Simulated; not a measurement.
**Run report: ZnS, geometry relaxation (part 3 of 3)**

Continued. System: ZnS (slab, 12 atoms in the cell). Method: DFT PBE, scalar-relativistic, plane waves, PAW, no spin polarisation; cutoff 420 eV, 7×5×1 k-mesh, Gaussian smearing of 0.05 eV. The structure derives from an entry of the Crystallography Open Database. It belongs to a series of runs on one base structure; here: (1 1 0) slab, atoms relaxed.

Geometry of the input (Å; fractional positions):
```
3.8489  0.0000  0.0000
0.0000  5.4431  0.0000
0.0000  0.0000  24.6222
Zn 0.5000  0.5000  0.3046
S  0.0000  0.2500  0.3046
Zn 0.0000  0.0000  0.3828
S  0.5000  0.7500  0.3828
Zn 0.5000  0.5000  0.4609
S  0.0000  0.2500  0.4609
Zn 0.0000  0.0000  0.5391
S  0.5000  0.7500  0.5391
Zn 0.5000  0.5000  0.6172
S  0.0000  0.2500  0.6172
Zn 0.0000  0.0000  0.6954
S  0.5000  0.7500  0.6954
```

**Output, continued**
```
  k-point 0: bands = ["-13.5256", "-13.2464", "-12.7967", "-12.4842", "-12.3234", "-12.3124", "-6.9850", "-6.9613", "-6.9586", "-6.9548", "-6.8768", "-6.8428", "-6.8365", "-6.7996", "-6.7818", "-6.7474", "-6.7239", "-6.6963", "-6.6908", "-6.6171", "-6.5829", "-6.5475", "-6.5272", "-6.5260", "-6.5255", "-6.5241", "-6.4755", "-6.4401", "-6.4396", "-6.4222", "-6.4011", "-6.3672", "-6.3504", "-6.3156", "-6.1813", "-6.1498", "-5.0614", "-4.8238", "-4.2962", "-3.9880", "-3.2166", "-3.1118", "-3.0976", "-2.6646", "-2.4971", "-2.3219", "-1.8787", "-1.7544", "-1.5998", "-1.1401", "-0.9186", "-0.8342", "-0.7866", "-0.6591", "1.6364", "2.4042", "2.9011", "3.2793", "3.4301", "3.6585", "3.9167", "4.4831", "4.8661", "5.0164", "5.4987", "5.6888"]
  k-point 1: bands = ["-13.4347", "-13.1785", "-12.7815", "-12.5643", "-12.3814", "-12.3756", "-6.9830", "-6.9581", "-6.9399", "-6.9381", "-6.8497", "-6.8381", "-6.8345", "-6.7968", "-6.7758", "-6.7546", "-6.7244", "-6.7089", "-6.6680", "-6.6637", "-6.6259", "-6.5785", "-6.5271", "-6.5126", "-6.5122", "-6.4999", "-6.4758", "-6.4441", "-6.4317", "-6.4140", "-6.4060", "-6.3598", "-6.3499", "-6.3283", "-6.2405", "-6.2159", "-5.1182", "-4.9101", "-4.6058", "-3.9157", "-3.3302", "-2.9528", "-2.5425", "-2.5070", "-2.4994", "-2.1874", "-1.6981", "-1.6902", "-1.6193", "-1.1914", "-1.0421", "-0.9453", "-0.8911", "-0.8898", "2.2340", "2.5189", "3.0250", "3.0496", "3.4658", "3.5002", "3.8678", "4.3013", "4.8490", "5.1040", "5.6036", "5.6144"]
  k-point 2: bands = ["-13.1899", "-13.0206", "-12.8154", "-12.8036", "-12.4751", "-12.4552", "-6.9713", "-6.9585", "-6.8998", "-6.8995", "-6.8290", "-6.8182", "-6.7992", "-6.7815", "-6.7750", "-6.7690", "-6.7445", "-6.7407", "-6.7147", "-6.6989", "-6.6345", "-6.6146", "-6.5324", "-6.5142", "-6.5018", "-6.5016", "-6.4369", "-6.4362", "-6.4136", "-6.4039", "-6.3911", "-6.3758", "-6.3509", "-6.3502", "-6.3131", "-6.3028", "-5.3235", "-5.2293", "-4.3626", "-4.1870", "-3.3511", "-2.9419", "-2.1117", "-2.0537", "-1.8944", "-1.8318", "-1.5707", "-1.5391", "-1.4813", "-1.4574", "-1.3308", "-1.3108", "-1.1589", "-1.1501", "2.7600", "2.7839", "2.9941", "3.2412", "3.3280", "3.5708", "4.0160", "4.2840", "4.9256", "4.9308", "5.7313", "5.8743"]
  k-point 11: bands = ["-12.7657", "-12.7151", "-12.5539", "-12.5436", "-12.1266", "-12.1227", "-6.8676", "-6.8675", "-6.8033", "-6.7998", "-6.7849", "-6.7829", "-6.7339", "-6.7219", "-6.7213", "-6.7133", "-6.6903", "-6.6884", "-6.5723", "-6.5719", "-6.5474", "-6.5350", "-6.4890", "-6.4784", "-6.4392", "-6.4343", "-6.4188", "-6.4147", "-6.4056", "-6.3665", "-6.3584", "-6.2924", "-6.2031", "-6.1970", "-6.1284", "-6.1111", "-5.5969", "-5.3625", "-5.1408", "-5.0147", "-4.7533", "-4.7130", "-3.3555", "-3.3151", "-2.8027", "-2.7554", "-2.5318", "-2.5267", "-2.0187", "-1.9745", "-1.7778", "-1.6506", "-1.3848", "-1.3351", "2.8242", "3.0070", "3.6672", "3.7585", "4.1275", "4.2035", "4.5675", "4.9489", "5.2488", "5.3566", "5.9640", "6.0726"]
--- Relaxed structure (6 steps of the walk, 6 accepted, 0 SCFs on fresh bases) ---
  F+E_penalty+E_count = -25335.31958595 eV   max|allowed force component| = 1.363e-2 eV/Å
  atoms:
    - { symbol: Zn, position: [0.5, 0.4464226809403442, 0.32226627139359476] }
    - { symbol: S, position: [0.0, 0.24967556804960273, 0.29910683440494573] }
    - { symbol: Zn, position: [0.0, 0.015199864782172084, 0.37847018212339956] }
    - { symbol: S, position: [0.5, 0.7645293209899623, 0.3838132378684166] }
    - { symbol: Zn, position: [0.5, 0.5128003750703083, 0.4627888570302205] }
    - { symbol: S, position: [0.0, 0.26137215569796274, 0.4595149834421219] }
    - { symbol: Zn, position: [0.0, 0.012800396409514388, 0.5372111402922751] }
    - { symbol: S, position: [0.5, 0.7613721603565307, 0.5404850140453116] }
    - { symbol: Zn, position: [0.5, 0.5151998931719767, 0.6215298092733867] }
    - { symbol: S, position: [0.0, 0.26452933011068774, 0.616186768280127] }
    - { symbol: Zn, position: [0.0, -0.05357730951818023, 0.6777337330894808] }
    - { symbol: S, position: [0.5, 0.7496755639391178, 0.7008931687567183] }
```

**Trajectory as extended XYZ (Å, eV, eV/Å), 6 frames, from step=1 to step=6**
```
12
Lattice="3.8489 0.0000 0.0000 0.0000 5.4431 0.0000 0.0000 0.0000 24.6222" Properties=species:S:1:pos:R:3:forces:R:3 step=1 energy=-25334.36501
Zn    1.9244    2.7216    7.5000    0.0000  -1.1992   1.1280
S     0.0000    1.3608    7.5000    0.0000   0.6881  -0.8177
Zn    0.0000    0.0000    9.4244    0.0000   0.2257  -0.0703
S     1.9244    4.0823    9.4244    0.0000   0.3501  -0.3683
Zn    1.9244    2.7216   11.3489    0.0000  -0.0907   0.0636
S     0.0000    1.3608   11.3489    0.0000   0.0260   0.1607
Zn    0.0000    0.0000   13.2733    0.0000  -0.0907  -0.0636
S     1.9244    4.0823   13.2733    0.0000   0.0260  -0.1607
Zn    1.9244    2.7216   15.1977    0.0000   0.2257   0.0703
S     0.0000    1.3608   15.1977    0.0000   0.3501   0.3683
Zn    0.0000    0.0000   17.1222    0.0000  -1.1992  -1.1280
S     1.9244    4.0823   17.1222    0.0000   0.6881   0.8177
12
Lattice="3.8489 0.0000 0.0000 0.0000 5.4431 0.0000 0.0000 0.0000 24.6222" Properties=species:S:1:pos:R:3:forces:R:3 step=2 energy=-25334.98856
Zn    1.9244    2.5969    7.6497    0.0000  -0.6341   0.6978
S     0.0000    1.3319    7.4062    0.0000   0.4324  -0.2879
Zn    0.0000    0.0599    9.3999    0.0000   0.1589  -0.1514
S     1.9244    4.1410    9.4232    0.0000  -0.0319  -0.2486
Zn    1.9244    2.7390   11.3387    0.0000   0.0020   0.0229
S     0.0000    1.3785   11.3606    0.0000   0.0726  -0.0309
Zn    0.0000    0.0174   13.2835    0.0000   0.0020  -0.0228
S     1.9244    4.1000   13.2616    0.0000   0.0726   0.0309
Zn    1.9244    2.7814   15.2223    0.0000   0.1589   0.1515
S     0.0000    1.4195   15.1990    0.0000  -0.0319   0.2486
Zn    0.0000   -0.1247   16.9725    0.0000  -0.6341  -0.6978
S     1.9244    4.0534   17.2160    0.0000   0.4324   0.2879
12
Lattice="3.8489 0.0000 0.0000 0.0000 5.4431 0.0000 0.0000 0.0000 24.6222" Properties=species:S:1:pos:R:3:forces:R:3 step=3 energy=-25335.26941
Zn    1.9244    2.4834    7.8082    0.0000  -0.1462   0.2599
S     0.0000    1.3457    7.3659    0.0000   0.0744  -0.0643
Zn    0.0000    0.0935    9.3596    0.0000  -0.0119  -0.1248
S     1.9244    4.1545    9.4148    0.0000   0.0101  -0.0218
Zn    1.9244    2.7658   11.3448    0.0000   0.0743   0.0601
S     0.0000    1.4041   11.3381    0.0000  -0.0008   0.0272
Zn    0.0000    0.0443   13.2774    0.0000   0.0743  -0.0601
S     1.9244    4.1256   13.2841    0.0000  -0.0008  -0.0272
Zn    1.9244    2.8151   15.2626    0.0000  -0.0119   0.1248
S     0.0000    1.4330   15.2074    0.0000   0.0101   0.0218
Zn    0.0000   -0.2382   16.8140    0.0000  -0.1462  -0.2599
S     1.9244    4.0673   17.2563    0.0000   0.0744   0.0643
12
Lattice="3.8489 0.0000 0.0000 0.0000 5.4431 0.0000 0.0000 0.0000 24.6222" Properties=species:S:1:pos:R:3:forces:R:3 step=4 energy=-25335.31583
Zn    1.9244    2.4287    7.9319    0.0000  -0.0018   0.0137
S     0.0000    1.3478    7.3796    0.0000   0.0270  -0.0099
Zn    0.0000    0.0928    9.3501    0.0000  -0.0435  -0.0568
S     1.9244    4.1637    9.4481    0.0000   0.0062  -0.0227
Zn    1.9244    2.7893   11.3733    0.0000   0.0333   0.0721
S     0.0000    1.4248   11.3253    0.0000  -0.0214   0.0349
Zn    0.0000    0.0678   13.2489    0.0000   0.0333  -0.0721
S     1.9244    4.1464   13.2968    0.0000  -0.0214  -0.0349
Zn    1.9244    2.8143   15.2721    0.0000  -0.0435   0.0568
S     0.0000    1.4421   15.1741    0.0000   0.0062   0.0227
Zn    0.0000   -0.2929   16.6903    0.0000  -0.0018  -0.0137
S     1.9244    4.0694   17.2426    0.0000   0.0270   0.0099
12
Lattice="3.8489 0.0000 0.0000 0.0000 5.4431 0.0000 0.0000 0.0000 24.6222" Properties=species:S:1:pos:R:3:forces:R:3 step=5 energy=-25335.31959
Zn    1.9244    2.4299    7.9349    0.0000   0.0035   0.0046
S     0.0000    1.3590    7.3647    0.0000  -0.0012   0.0001
Zn    0.0000    0.0827    9.3188    0.0000  -0.0023   0.0137
S     1.9244    4.1614    9.4503    0.0000   0.0018  -0.0074
Zn    1.9244    2.7912   11.3949    0.0000   0.0067   0.0058
S     0.0000    1.4227   11.3143    0.0000  -0.0084  -0.0122
Zn    0.0000    0.0697   13.2273    0.0000   0.0067  -0.0058
S     1.9244    4.1442   13.3079    0.0000  -0.0084   0.0122
Zn    1.9244    2.8043   15.3034    0.0000  -0.0023  -0.0137
S     0.0000    1.4399   15.1719    0.0000   0.0018   0.0074
Zn    0.0000   -0.2916   16.6873    0.0000   0.0035  -0.0046
S     1.9244    4.0806   17.2575    0.0000  -0.0012  -0.0001
12
Lattice="3.8489 0.0000 0.0000 0.0000 5.4431 0.0000 0.0000 0.0000 24.6222" Properties=species:S:1:pos:R:3:forces:R:3 step=6 energy=-25335.31959
Zn    1.9244    2.4299    7.9349    0.0000   0.0034   0.0045
S     0.0000    1.3590    7.3647    0.0000  -0.0012   0.0002
Zn    0.0000    0.0827    9.3188    0.0000  -0.0023   0.0136
S     1.9244    4.1614    9.4503    0.0000   0.0018  -0.0073
Zn    1.9244    2.7912   11.3949    0.0000   0.0067   0.0058
S     0.0000    1.4227   11.3143    0.0000  -0.0084  -0.0122
Zn    0.0000    0.0697   13.2273    0.0000   0.0067  -0.0058
S     1.9244    4.1442   13.3079    0.0000  -0.0084   0.0122
Zn    1.9244    2.8043   15.3034    0.0000  -0.0023  -0.0136
S     0.0000    1.4399   15.1719    0.0000   0.0018   0.0073
Zn    0.0000   -0.2916   16.6873    0.0000   0.0034  -0.0045
S     1.9244    4.0806   17.2575    0.0000  -0.0012  -0.0002
```

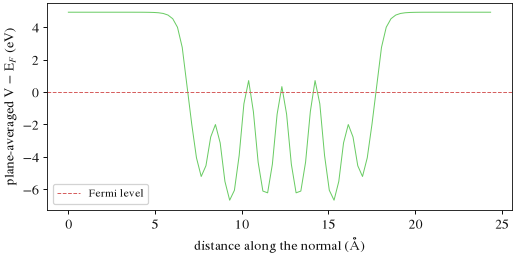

**Figure 1.** Plane average of the electrostatic potential energy of an electron across the cell, from the Fermi level. The vacuum level lies 4.93 eV above the Fermi level.

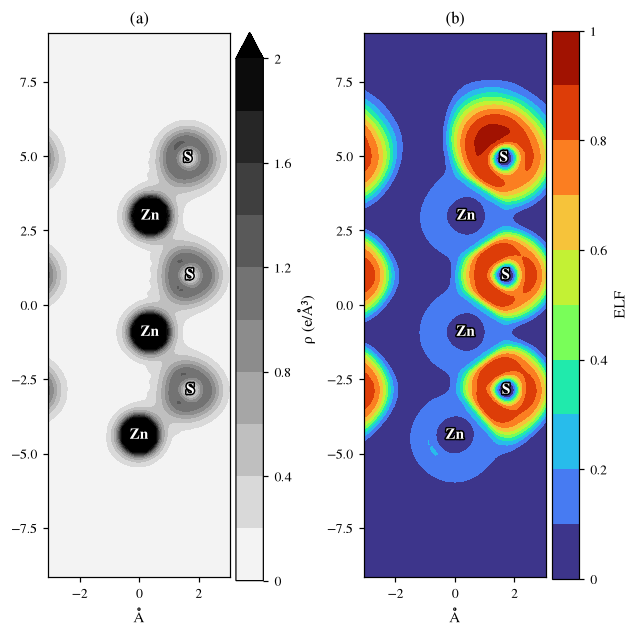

**Figure 2.** (a) valence electron density; (b) electron localisation function on the (100) plane of the calculation cell, a cut from vacuum to vacuum. Zn–S (2.30 Å): ρ at the midpoint is about 0.55 e/Å³; the ELF is about 0.55 at the midpoint. Zn–S (2.34 Å): ρ at the midpoint is about 0.51 e/Å³; the ELF is about 0.55 at the midpoint. Zn–S (2.38 Å): ρ is about 0.48 e/Å³ halfway; the ELF is about 0.55 at the midpoint. The density dies away to nearly zero in the vacuum. The plotted fields are those of the smooth pseudo-waves, so they aren't physical inside the PAW spheres.

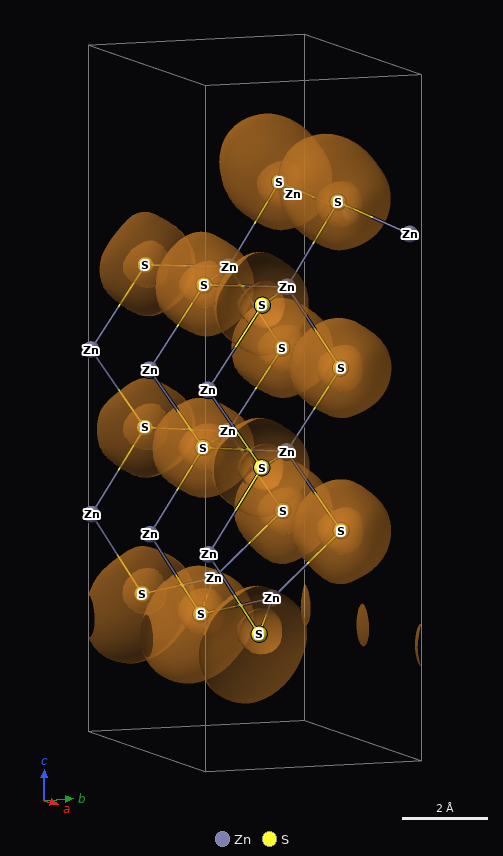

**Figure 3.** Isosurface of the ELF at 0.7 (orange), seen slightly off an axis. Core shells and regions of very low density are left out. Sticks mark near contacts. Values along some short contacts: Zn–S (2.27 Å): the ELF is about 0.60 at the midpoint. Zn–S (2.33 Å): the ELF is about 0.55 at the midpoint.

**Summary**

| quantity | value |
| --- | --- |
| outcome | converged |
| electrons treated | 108 |
| free energy | −25335.3196 eV |
| vacuum level above the Fermi level, top face | 4.93 eV |
| vacuum level above the Fermi level, bottom face | 4.93 eV |
| Fermi energy | 0.489 eV |
| gap on the k-point mesh | 2.30 eV |
| final volume | 515.83 Å³ |
| vacuum level above the Fermi level (upper face) | 4.93 eV |
| largest force (length of the vector) at the end | 0.015 eV/Å |
| wall time | 6.2 min |
| peak memory | 0.74 GiB |

**Notes**

The program warns: the exchange-correlation potential is rough where the density is thin.

Hardware used: one thread of Arm Neoverse V1. The host was shared, and the program was a development build.
